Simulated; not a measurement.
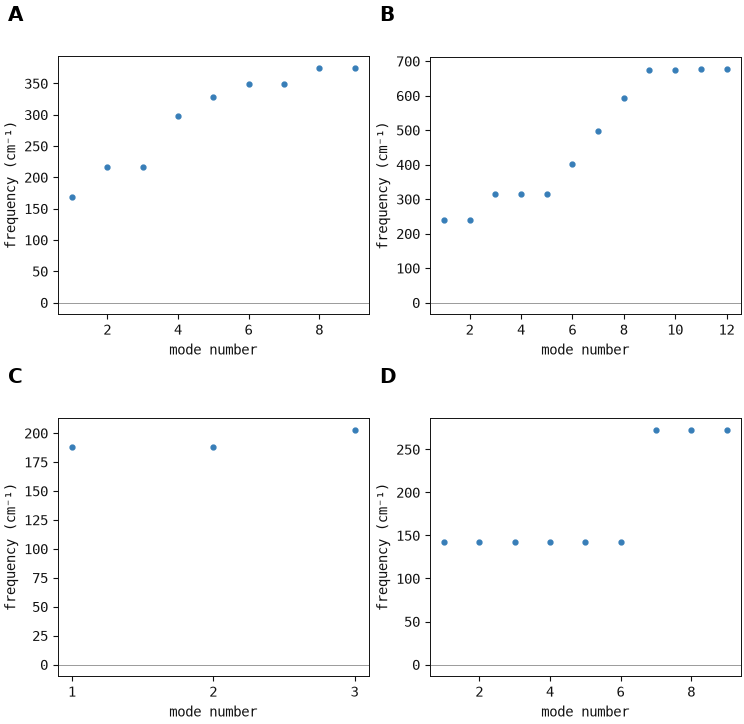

Each panel shows the zone-centre optical phonon frequencies (the three acoustic modes are left out) for one of these solids: MgAl₂C₂, P-3m1 (No. 164), 10.8 Å³/atom; ScGa₃, Pm-3m (No. 221), 15.7 Å³/atom; TaAl₃, I4/mmm (No. 139), 14.9 Å³/atom; TiRh, P4/mmm (No. 123), 14.1 Å³/atom.

Calculation: harmonic phonon frequencies at the zone centre with atoms at rest in the given cell, without the long-range term of polar modes, the three translations left out, imaginary frequencies are negative; plane waves with PAW datasets, Γ-centred k mesh. Level: LDA, no spin polarisation.

Q: Match the panels to the solids.

A: A is TaAl₃ (modes from 169.1 to 375.2 cm⁻¹); B is MgAl₂C₂ (modes from 238.3 to 677.9 cm⁻¹); C is TiRh (modes from 187.9 to 203.0 cm⁻¹); D is ScGa₃ (modes from 142.0 to 272.9 cm⁻¹).

For ScGa₃, limits of the calculation: metal sensitive to the k mesh.

For TaAl₃, limits of the calculation: metal sensitive to the k mesh.

For TiRh, limits of the calculation: bands taken in; metal sensitive to the k mesh.

Cost: 4 timed runs behind this (LDA phonon) needed 99 s to 7.7 min of wall time each, on one thread of Arm Neoverse V1 or Arm Neoverse V2. Launch command: `dft run input.yaml --threads 1 --pin off --max-ram 3072MiB --backend cpu --events-out ev --progress --plain --runs-dir out`. The hosts were shared, and the program was a development build.
